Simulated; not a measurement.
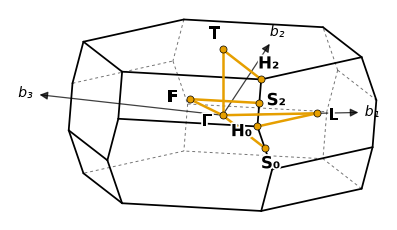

Crystal: ZrS2, the end point of a relaxation with the program, DFT, PBE-D3(BJ), plane waves, PAW; the starting structure was generated, so it need not be a known form of this composition. The first Brillouin zone and its special points. The drawing is computed from the coordinates (standard cell, symmetry found to 0.002 Å).

Space group R3m, No. 160, hexagonal axes; a = 3.535 Å, b = 3.535 Å, c = 17.997 Å, α = 90.00°, β = 90.00°, γ = 120.00°.

Labels and path follow the convention of Hinuma et al. (2017), as computed by seekpath; the arrows show the directions of the reciprocal primitive vectors b₁, b₂, b₃, in which coordinates are given; lengths include the factor 2π.

List the special points with their coordinates and distances from Γ.

Answer.
```json
{"point": "Γ", "k₁": "0", "k₂": "0", "k₃": "0", "length of k (1/Å)": "0.000"}
{"point": "T", "k₁": "1/2", "k₂": "1/2", "k₃": "1/2", "length of k (1/Å)": "0.524"}
{"point": "L", "k₁": "1/2", "k₂": "0", "k₃": "0", "length of k (1/Å)": "1.041"}
{"point": "F", "k₁": "1/2", "k₂": "0", "k₃": "1/2", "length of k (1/Å)": "1.084"}
{"point": "S₀", "k₁": "0.343", "k₂": "−0.343", "k₃": "0", "length of k (1/Å)": "1.219"}
{"point": "S₂", "k₁": "0.657", "k₂": "0", "k₃": "0.343", "length of k (1/Å)": "1.219"}
{"point": "H₀", "k₁": "1/2", "k₂": "−0.186", "k₃": "0.186", "length of k (1/Å)": "1.233"}
{"point": "H₂", "k₁": "0.814", "k₂": "0.186", "k₃": "1/2", "length of k (1/Å)": "1.233"}
```

What is the zone's volume?

Answer. (2π)³ over the primitive cell's volume of 64.93 Å³: 3.82 Å⁻³.

Cost: the PBE-D3(BJ) relaxation behind this (3 atoms in its input) took 44 s of wall time on 2 threads (processor not recorded). The program was a development build.
